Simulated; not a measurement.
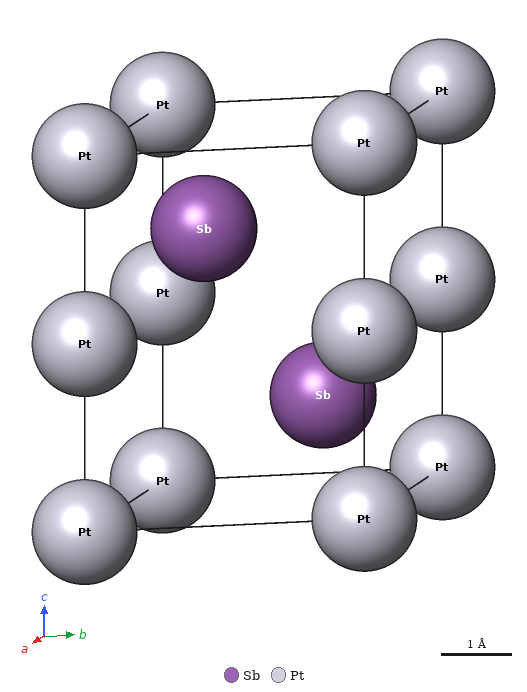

This is a symmetric starting cell of SbPt. Style: spheres-only. Shown: the cell of the calculation, slightly off an axis.

Level of theory: DFT PBEsol, scalar-relativistic, plane waves, PAW. Settings: plane-wave cutoff 420 eV; k-point mesh 12 × 12 × 8; occupations gaussian; smearing width 0.1 eV; no spin polarisation.

Now this is done to it. The cell is strained by +1.4 % along c and −4.6 % across it (volume −7.8 %), the atoms keeping their fractional coordinates. No relaxation follows. The starting cell wasn't computed here and needn't be at equilibrium, so the pressure needn't be due to the change alone.

### Predict the response.

The pressure is 17.6 GPa (not all of it need come from the change, since the unchanged cell can be under pressure at this level too). The principal stresses (compression positive) are 13.4 GPa along c and 19.7 GPa across it. All forces vanish by symmetry. Among the bonded contacts that change: Pt–Sb 2.749 → 2.664 Å, Pt–Pt 2.736 → 2.773 Å. The space group stays P6_3/mmc (No. 194).

Drawn alike, the variant:

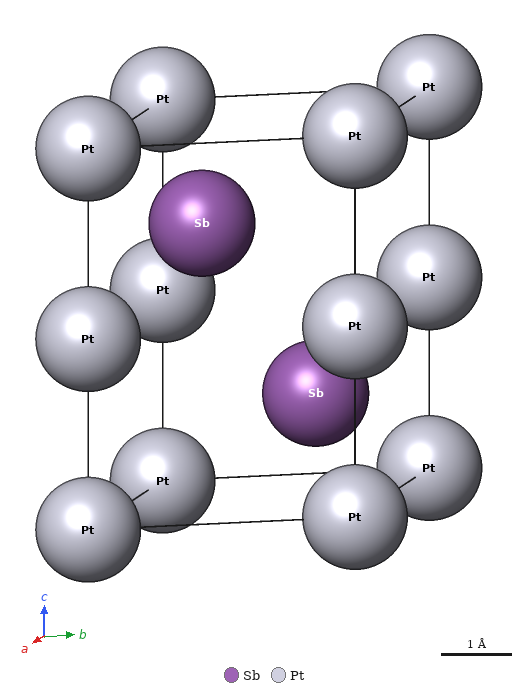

Run time: the PBEsol single point behind this (4 atoms in its input) took 15 s of wall time on one thread (processor not recorded). The program was a development build.
